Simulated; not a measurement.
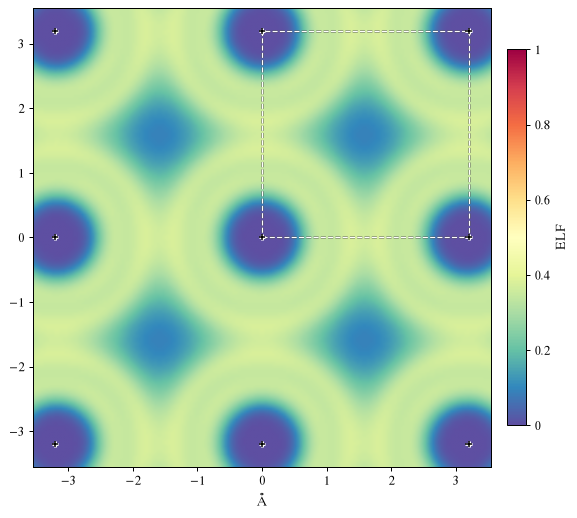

The electron localisation function on a plane through atoms (crosses mark nuclei in the plane).

All numbers below come from DFT LDA, scalar-relativistic, plane waves, PAW.

Candidates:
A. Sn, a = 3.20 Å, b = 3.20 Å, c = 5.05 Å, α = 90.00°, β = 90.00°, γ = 90.00°. Space group I4/mmm.
B. BN, a = 3.58 Å, b = 3.58 Å, c = 3.58 Å, α = 90.00°, β = 90.00°, γ = 90.00°. Space group F-43m; a cell that goes back to a database of computed crystals (as listed there, or changed since), not necessarily the ambient phase.

Q: Which system is this?

A: Candidate A: Sn on the (001) plane of the conventional cell, which holds Sn. Sn–Sn (3.20 Å): the ELF is about 0.35 at the midpoint.

Timing: of two timed runs behind this (LDA cell relaxation), the shorter took 4.2 s of wall time and the longer 81 s, on one thread of Arm Neoverse N1 or Arm Neoverse V1. The hosts were shared, so the times are rough. The program was a development build.
